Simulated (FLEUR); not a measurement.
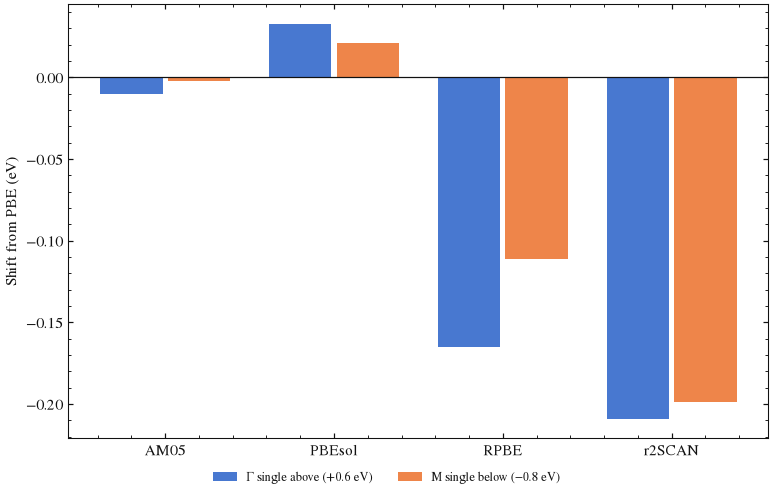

Levels near the Fermi level of hcp Hf, space group P6_3/mmc, 2 atoms in the cell (a = 3.197 Å, c = 5.058 Å (hexagonal axes)), a metal, by five methods on one cell, as shifts from PBE. Each level is counted from the Fermi level of its run and named by k point, degeneracy (spin aside) and side; the legend gives its PBE energy.

Q: Which method departs most from PBE, and how?

A: r2SCAN: it moves Γ single above by −0.21 eV and M single below by −0.20 eV.

```csv
method,Γ single above (eV),M single below (eV)
AM05,0.64,−0.80
PBE,0.65,−0.80
PBEsol,0.68,−0.78
RPBE,0.48,−0.91
r2SCAN,0.44,−1.00
```

Settings. AM05: all-electron, 10×10×5 k mesh, Fermi-Dirac smearing of 0.05 eV (FLEUR MaX-R8.1 (later development tree)). PBE: all-electron, 10×10×5 k mesh, Fermi-Dirac smearing of 0.05 eV (FLEUR MaX-R8.1 (later development tree)). PBEsol: all-electron, 10×10×5 k mesh, Fermi-Dirac smearing of 0.05 eV (FLEUR MaX-R8.1 (later development tree)). RPBE: all-electron, 10×10×5 k mesh, Fermi-Dirac smearing of 0.05 eV (FLEUR MaX-R8.1 (later development tree)). r2SCAN: all-electron, 10×10×5 k mesh, Fermi-Dirac smearing of 0.05 eV (FLEUR MaX-R8.1 (later development tree)). No run carries moments or holds spin-orbit coupling.

Spin-orbit coupling is left out, which matters for Hf. r2SCAN: the meta-GGA is that of a development version, with a GGA for the radial functions and cores and without core tails. The Fermi levels are those of this mesh and smearing.

Wall times with 2 atoms in the input: AM05 band structure, 29 s; PBE band structure, 34 s; RPBE band structure, 36 s; PBEsol band structure, 37 s; r2SCAN equation of state, 1.7 min. They ran on one thread of various AMD EPYC, Arm Neoverse and Intel Xeon processors. Launch command of the longest: `inpgen -f crystal.txt -profile fastHighL; fleur_MPI`. Each time covers all that its run computed. The hosts were shared with other jobs, which can slow a run.
